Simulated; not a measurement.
## Single-point calculation of Ta2N (part 2 of 2)

The same run, continued: Ta2N (P-31m, 54 atoms in the cell); DFT PBE, scalar-relativistic, plane waves, PAW, no spin polarisation; cutoff 420 eV, 3×3×1 k-mesh, Gaussian smearing of 0.05 eV. The structure derives from a Materials Project entry.

What the program printed, continued
```
--- Forces (eV/Å), atoms counted from 1 ---
  atom   1  Ta     0.19340259     0.33498310    -0.03150855
  atom   2  Ta     0.19340259     0.33498310    -0.03150855
  atom   3  Ta     0.19340259     0.33498310    -0.03150855
  atom   4  Ta     0.19340259     0.33498310    -0.03150855
  atom   5  Ta     0.19340259     0.33498310    -0.03150855
  atom   6  Ta     0.19340259     0.33498310    -0.03150855
  atom   7  Ta     0.19340259    -0.33498310    -0.03150855
  atom   8  Ta     0.19340259    -0.33498310    -0.03150855
  atom   9  Ta     0.19340259    -0.33498310    -0.03150855
  atom  10  Ta     0.19340259    -0.33498310    -0.03150855
  atom  11  Ta     0.19340259    -0.33498310    -0.03150855
  atom  12  Ta     0.19340259    -0.33498310    -0.03150855
  atom  13  Ta    -0.38680517    -0.00000000    -0.03150855
  atom  14  Ta    -0.38680517    -0.00000000    -0.03150855
  atom  15  Ta    -0.38680517    -0.00000000    -0.03150855
  atom  16  Ta    -0.38680517    -0.00000000    -0.03150855
  atom  17  Ta    -0.38680517    -0.00000000    -0.03150855
  atom  18  Ta    -0.38680517    -0.00000000    -0.03150855
  atom  19  Ta    -0.19340259    -0.33498310     0.03150855
  atom  20  Ta    -0.19340259    -0.33498310     0.03150855
  atom  21  Ta    -0.19340259    -0.33498310     0.03150855
  atom  22  Ta    -0.19340259    -0.33498310     0.03150855
  atom  23  Ta    -0.19340259    -0.33498310     0.03150855
  atom  24  Ta    -0.19340259    -0.33498310     0.03150855
  atom  25  Ta    -0.19340259     0.33498310     0.03150855
  atom  26  Ta    -0.19340259     0.33498310     0.03150855
  atom  27  Ta    -0.19340259     0.33498310     0.03150855
  atom  28  Ta    -0.19340259     0.33498310     0.03150855
  atom  29  Ta    -0.19340259     0.33498310     0.03150855
  atom  30  Ta    -0.19340259     0.33498310     0.03150855
  atom  31  Ta     0.38680517     0.00000000     0.03150855
  atom  32  Ta     0.38680517     0.00000000     0.03150855
  atom  33  Ta     0.38680517     0.00000000     0.03150855
  atom  34  Ta     0.38680517     0.00000000     0.03150855
  atom  35  Ta     0.38680517     0.00000000     0.03150855
  atom  36  Ta     0.38680517     0.00000000     0.03150855
  atom  37  N     -0.00000000     0.00000000     0.00000000
  atom  38  N      0.00000000     0.00000000     0.00000000
  atom  39  N      0.00000000     0.00000000     0.00000000
  atom  40  N      0.00000000     0.00000000     0.00000000
  atom  41  N      0.00000000     0.00000000     0.00000000
  atom  42  N     -0.00000000     0.00000000     0.00000000
  atom  43  N     -0.00000000    -0.00000000    -0.00000000
  atom  44  N      0.00000000    -0.00000000    -0.00000000
  atom  45  N      0.00000000    -0.00000000    -0.00000000
  atom  46  N     -0.00000000    -0.00000000    -0.00000000
  atom  47  N     -0.00000000    -0.00000000    -0.00000000
  atom  48  N     -0.00000000    -0.00000000    -0.00000000
  atom  49  N     -0.00000000     0.00000000     0.00000000
  atom  50  N      0.00000000     0.00000000     0.00000000
  atom  51  N      0.00000000     0.00000000     0.00000000
  atom  52  N     -0.00000000    -0.00000000     0.00000000
  atom  53  N      0.00000000    -0.00000000     0.00000000
  atom  54  N      0.00000000     0.00000000     0.00000000
  max |Σ_I F_I| component: 3.31e-16 eV/Å
--- Band table (eV) ---
  k-point 0: bands = ["-48.5446", "-48.5109", "-48.5038", "-48.4951", "-48.4951", "-48.4951", "-48.4951", "-48.4948", "-48.4948", "-48.4762", ... 113 levels left out ..., "-14.7389", "-14.7389", "-14.7319", "-14.7319", "-14.7192", "-14.7192", "-14.6998", "-14.6998", "-14.6908", "-14.6908", "-14.6908", "-14.6908", "-14.6359", "-14.6359", "-14.6123", "-14.6123", "-14.6109", "-14.6109", "-14.6109", "-14.6109", "-14.5930", "2.0940", "2.9900", "3.1942", "3.1942", "3.1978", "3.2270", "3.2270", "3.2364",
      "3.2364", "3.2364", "3.2364", "3.2656", "3.2656", "3.2656", "3.2656", "3.4926", "3.5340", "4.0734", "11.3365", "11.4183", "11.4183", "11.5098", "11.5098", "11.5098", "11.5098", "11.5435", "11.5435", "11.7772", "12.1473", "12.1473", "12.3164", "12.3164", "12.3164", "12.3164", "12.6670", "12.6692", "12.6692", "12.9286", "12.9286", "13.0112", "13.0112", "13.0112", "13.0112", "13.0880", "13.0880", "13.1814", "13.1814", "13.1814",
      "13.1814", "13.2102", "13.2102", "13.3346", "13.3346", "13.3346", "13.3346", "13.5616", "13.5922", "13.5922", "13.6181", "13.6181", "13.6970", "13.8740", "13.8740", "13.8891", "14.0046", "14.0232", "14.0232", "14.3204", "14.3204", "14.3204", "14.3204", "14.4417", "14.4417", "15.8226", "15.8226", "15.8226", "15.8226", "16.0044", "16.0044", "16.0302", "16.0302", "16.5540", "16.5540", "16.6638", "16.6638", "16.6638", "16.6638", "16.7155",
      "16.9170", "16.9728", "16.9837", "16.9837", "16.9837", "16.9837", "17.1736", "17.1736", "17.1736", "17.1736", "17.2138", "17.2138", "17.2509", "17.2509", "17.4329", "17.6075", "17.6075", "17.6574", "17.6574", "17.9014", "17.9014", "18.0210", "18.0250", "18.0250", "18.0250", "18.0250", "18.1299", "18.1299", "18.2254", "18.2906", "18.2906", "18.4281", "18.4281", "18.4281", "18.4281", "18.4793", "18.4793", "18.9439", "19.0815", "19.3882",
      "19.3882", "19.3975", "19.3975", "19.3975", "19.3975", "19.4987", "19.7774", "19.7774", "20.5132", "20.5132", "20.5866", "20.5866", "20.6052", "20.6052", "20.6052", "20.6052", "20.6689", "20.6689", "20.7140", "20.7140", "20.7360", "21.0005", "21.0005", "21.1816", "21.1816", "21.1816", "21.1816", "21.5360", "21.5360", "21.6022", "21.6022", "21.7356", "21.7356", "21.7356", "21.7356", "21.9079", "21.9079", "22.0027", "22.0027", "22.3694",
      "22.3694", "22.3694", "22.3694", "22.5705", "22.5705", "22.6403", "22.6403", "22.6615", "22.6615", "22.7025", "22.7025"]
  k-point 1: bands = ["-48.5373", "-48.5184", "-48.5054", "-48.5030", "-48.5028", "-48.4987", "-48.4915", "-48.4859", "-48.4818", "-48.4817", ... 113 levels left out ..., "-14.7604", "-14.7545", "-14.7382", "-14.7328", "-14.7244", "-14.7221", "-14.7175", "-14.7164", "-14.7070", "-14.6918", "-14.6882", "-14.6714", "-14.6531", "-14.6409", "-14.6374", "-14.6333", "-14.6269", "-14.6238", "-14.6040", "-14.6021", "-14.5968", "2.2804", "2.7424", "3.0025", "3.0397", "3.1455", "3.1813", "3.1962", "3.1970",
      "3.1976", "3.1996", "3.2823", "3.3385", "3.3804", "3.4643", "3.4702", "3.5670", "3.6170", "3.9450", "11.3023", "11.4132", "11.5896", "11.6070", "11.6218", "11.6874", "11.7556", "11.7691", "11.9017", "11.9214", "12.0992", "12.1242", "12.1391", "12.1420", "12.1779", "12.2989", "12.3083", "12.3095", "12.5548", "12.5976", "12.6761", "12.7480", "12.8115", "12.8284", "12.8622", "12.9894", "13.1034", "13.1169", "13.1411", "13.2220",
      "13.2345", "13.2847", "13.3076", "13.3713", "13.3874", "13.4589", "13.4775", "13.5730", "13.6272", "13.7472", "13.7537", "13.8067", "13.8124", "13.8380", "13.9857", "13.9959", "14.0628", "14.1047", "14.2048", "14.2093", "14.2713", "14.3060", "14.3225", "14.3721", "14.5527", "15.4211", "15.6693", "15.9274", "15.9856", "15.9945", "16.1209", "16.1697", "16.2746", "16.4292", "16.4610", "16.6474", "16.6845", "16.7306", "16.7306", "16.8153",
      "16.8687", "16.9020", "16.9137", "16.9404", "16.9682", "17.0268", "17.0742", "17.0826", "17.1889", "17.2655", "17.2895", "17.3338", "17.3708", "17.5012", "17.5113", "17.6038", "17.6955", "17.7065", "17.8056", "17.8437", "17.8707", "17.8864", "17.9388", "17.9430", "17.9508", "17.9601", "18.0062", "18.0744", "18.2684", "18.2721", "18.3150", "18.3764", "18.3781", "18.4036", "18.4168", "18.5008", "18.6112", "18.7213", "18.7780", "18.9403",
      "18.9617", "18.9785", "19.5062", "19.5841", "19.6855", "19.7493", "19.7848", "19.9016", "20.1147", "20.1426", "20.2095", "20.2651", "20.2765", "20.2978", "20.3109", "20.4737", "20.4821", "20.6136", "20.6364", "20.7895", "20.8644", "20.9038", "20.9428", "20.9670", "20.9975", "21.0005", "21.0031", "21.0327", "21.2766", "21.4798", "21.4840", "21.6551", "21.8323", "21.8494", "21.8951", "21.9198", "21.9559", "21.9752", "22.0633", "22.1064",
      "22.2490", "22.2931", "22.3571", "22.3756", "22.4734", "22.4913", "22.4934", "22.5226", "22.5259", "22.5464", "22.5856"]
  k-point 2: bands = ["-48.5242", "-48.5242", "-48.5242", "-48.4958", "-48.4958", "-48.4958", "-48.4898", "-48.4898", "-48.4898", "-48.4835", ... 113 levels left out ..., "-14.7457", "-14.7457", "-14.7457", "-14.7441", "-14.7441", "-14.7441", "-14.7126", "-14.7126", "-14.7126", "-14.6758", "-14.6758", "-14.6758", "-14.6462", "-14.6462", "-14.6462", "-14.6422", "-14.6422", "-14.6422", "-14.6008", "-14.6008", "-14.6008", "2.6024", "2.6024", "2.6024", "3.1174", "3.1174", "3.1174", "3.1994", "3.1994",
      "3.1994", "3.3738", "3.3738", "3.3738", "3.3866", "3.3866", "3.3866", "3.7385", "3.7385", "3.7385", "11.5173", "11.5173", "11.5173", "11.6364", "11.6364", "11.6364", "11.9435", "11.9435", "11.9435", "12.0630", "12.0630", "12.0630", "12.1274", "12.1274", "12.1274", "12.3122", "12.3122", "12.3122", "12.5332", "12.5332", "12.5332", "12.5487", "12.5487", "12.5487", "12.9097", "12.9097", "12.9097", "13.0533", "13.0533", "13.0533",
      "13.3628", "13.3628", "13.3628", "13.3676", "13.3676", "13.3676", "13.6751", "13.6751", "13.6751", "13.9265", "13.9265", "13.9265", "13.9464", "13.9464", "13.9464", "14.0504", "14.0504", "14.0504", "14.1796", "14.1796", "14.1796", "14.2390", "14.2390", "14.2390", "15.1949", "15.1949", "15.1949", "15.9750", "15.9750", "15.9750", "16.3990", "16.3990", "16.3990", "16.4583", "16.4583", "16.4583", "16.6517", "16.6517", "16.6517", "16.7764",
      "16.7764", "16.7764", "16.9439", "16.9439", "16.9439", "17.2834", "17.2834", "17.2834", "17.3034", "17.3034", "17.3034", "17.4112", "17.4112", "17.4112", "17.5857", "17.5857", "17.5857", "17.6546", "17.6546", "17.6546", "17.8816", "17.8816", "17.8816", "17.8981", "17.8981", "17.8981", "17.9285", "17.9285", "17.9285", "18.4918", "18.4918", "18.4918", "18.5108", "18.5108", "18.5108", "18.6555", "18.6555", "18.6555", "18.6621", "18.6621",
      "18.6621", "19.4761", "19.4761", "19.4761", "19.6658", "19.6658", "19.6658", "19.8798", "19.8798", "19.8798", "20.0524", "20.0524", "20.0524", "20.1721", "20.1721", "20.1721", "20.5575", "20.5575", "20.5575", "20.5943", "20.5943", "20.5943", "20.9618", "20.9618", "20.9618", "21.3337", "21.3337", "21.3337", "21.6946", "21.6946", "21.6946", "21.7028", "21.7028", "21.7028", "21.8241", "21.8241", "21.8241", "21.8316", "21.8316", "21.8316",
      "22.0714", "22.0714", "22.0714", "22.3911", "22.3911", "22.3911", "22.4865", "22.4865", "22.4865", "22.5866", "22.5866"]
```

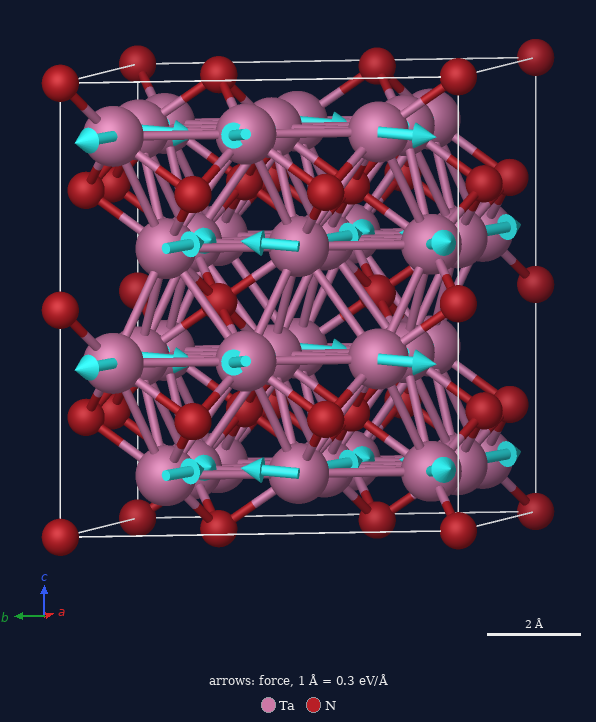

Fig. 1: Forces on the atoms as teal arrows (ball-and-stick view of the cell of the calculation, seen at an oblique angle). The largest act on all 36 Ta atoms (0.39 eV/Å). Atoms are counted from 1 in the order of the input and aren't labelled in the picture. 

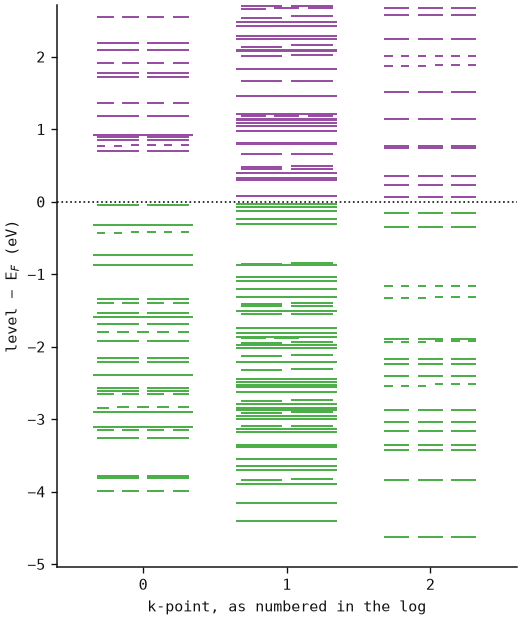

Fig. 2: Kohn–Sham levels near the Fermi level (dotted) at the few k-points that the log prints; levels within 0.02 eV of each other stand side by side. The system is metallic on the full mesh.

Results in brief

```json
{"quantity": "outcome", "value": "converged"}
{"quantity": "space group (tolerance 0.01 Å)", "value": "P-31m (162)"}
{"quantity": "electrons treated", "value": "558"}
{"quantity": "free energy", "value": "−364522.1565 eV"}
{"quantity": "Fermi energy", "value": "19.820 eV"}
{"quantity": "gap on the k-point mesh", "value": "none (metallic)"}
{"quantity": "largest force (length of the vector)", "value": "0.388 eV/Å"}
{"quantity": "hardware", "value": "8 threads of Arm Neoverse V2, 24 GiB of memory available, shared host"}
{"quantity": "wall time", "value": "7.7 s (CPU time 58 s)"}
{"quantity": "peak memory", "value": "3.3 GiB"}
```

Warnings of the run: the structure was made exactly symmetric. Spin–orbit coupling is left out, which matters for Ta. The k-point mesh may be coarse for a cell of this size, so the results may not be converged.
